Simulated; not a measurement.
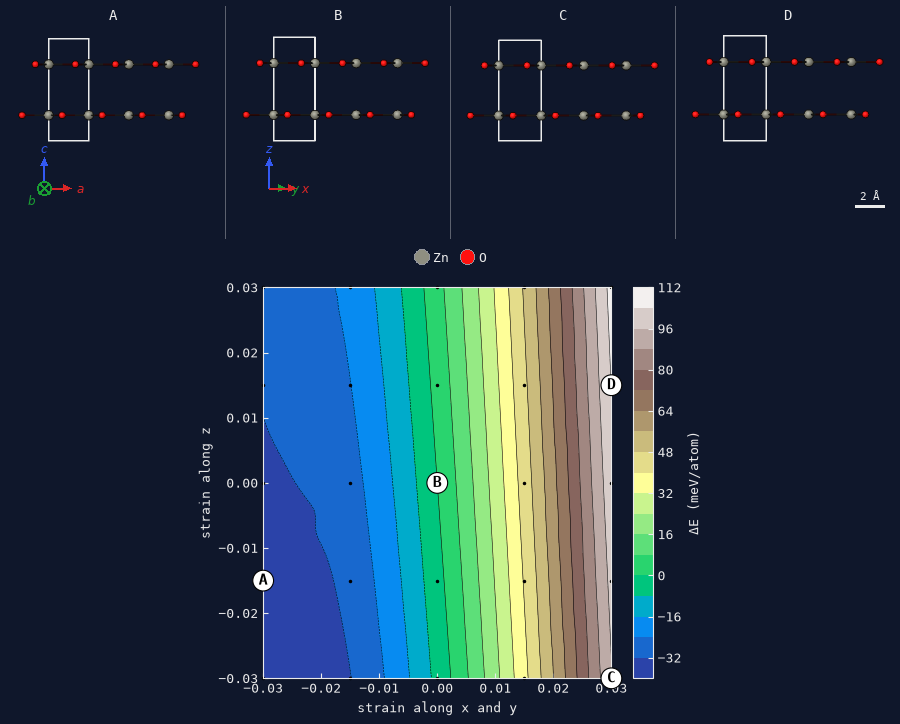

Solid ZnO (P6_3/mmc): the cell is strained equally along x and y and separately along z, with the atoms kept at their fractional coordinates. x, y and z are the Cartesian axes of the input. The map is interpolated between the computed points (dots). The lettered frames are marked on it. The picture is a ball-and-stick view of the cell of the calculation, repeated 3 × 3 × 1 with one cell outlined, seen along the b axis.

Theory: DFT LDA, scalar-relativistic, plane waves, PAW. Settings: plane-wave cutoff 420 eV; k-point mesh 9 × 9 × 4; occupations gaussian; smearing width 0.05 eV; no spin polarisation. Energies (free energies at the smearing named) are counted from the cell as listed in its source, which wasn't relaxed.

Question: Where is the lowest point of the map, and what else does it tell?

Answer: In pairs of (strain along x and y; strain along z): the lowest computed point lies at (−0.030, −0.030) (−39.0 meV/atom), the highest at (0.030, 0.030) (106.9 meV/atom). It lies on the edge of the grid, so the true minimum may be outside the range scanned. The pressure runs from −14.3 GPa at (0.030, −0.030) to 0.3 GPa at (−0.030, −0.030). The frames lie at A (−0.030, −0.015): −36.3 meV/atom, B (0.000, 0.000): 0.0 meV/atom, C (0.030, −0.030): 95.3 meV/atom, D (0.030, 0.015): 104.2 meV/atom.

Run times: 25 of the runs behind this (LDA single point; inputs of 4 atoms) took 3 to 4.1 s of wall time each (median 3.4 s), on one thread (processor not recorded). Launch command: `dft run input.yaml --threads 1 --pin off --max-ram 1228MiB --backend cpu --events-out ev --progress --plain --runs-dir out`. The program was a development build.
